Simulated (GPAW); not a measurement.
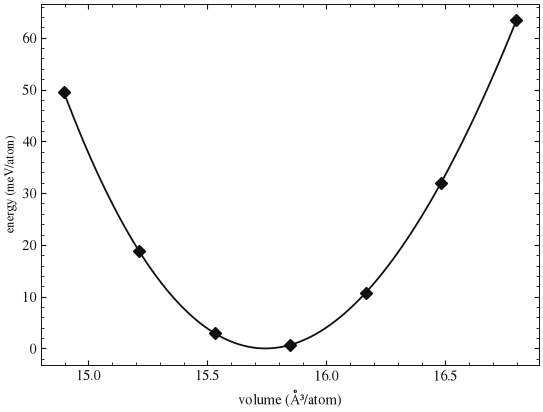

Plotted: energy against volume.

Method: PAW DFT in plane waves, on a grid or in atomic orbitals, no spin polarisation; energies at scaled volumes of the given cell, shape and fractions fixed, counted from the fit's minimum, third-order Birch-Murnaghan fit (GPAW 26.7.0). Level: PBE with D3.

Question: For which of these solids was it computed?
A. SnAs, Fm-3m (No. 225)
B. W, Im-3m (No. 229)
C. CuI, F-43m (No. 216)

Answer: B, W: energy from 0.67 meV/atom to 63.36 meV/atom, V0 15.74 Å³/atom, B0 319 GPa. The others give: SnAs, energy from 0.03 meV/atom to 57.05 meV/atom, V0 23.91 Å³/atom, B0 63 GPa; CuI, energy from −0.01 meV/atom to 22.27 meV/atom, V0 27.29 Å³/atom, B0 45.8 GPa.

Cost: 3 timed runs behind this (PBE+D3 equation of state) took 59 to 66 s of wall time each, on one thread of Arm Neoverse V1 or Arm Neoverse V2. The hosts were shared, so the times are rough.
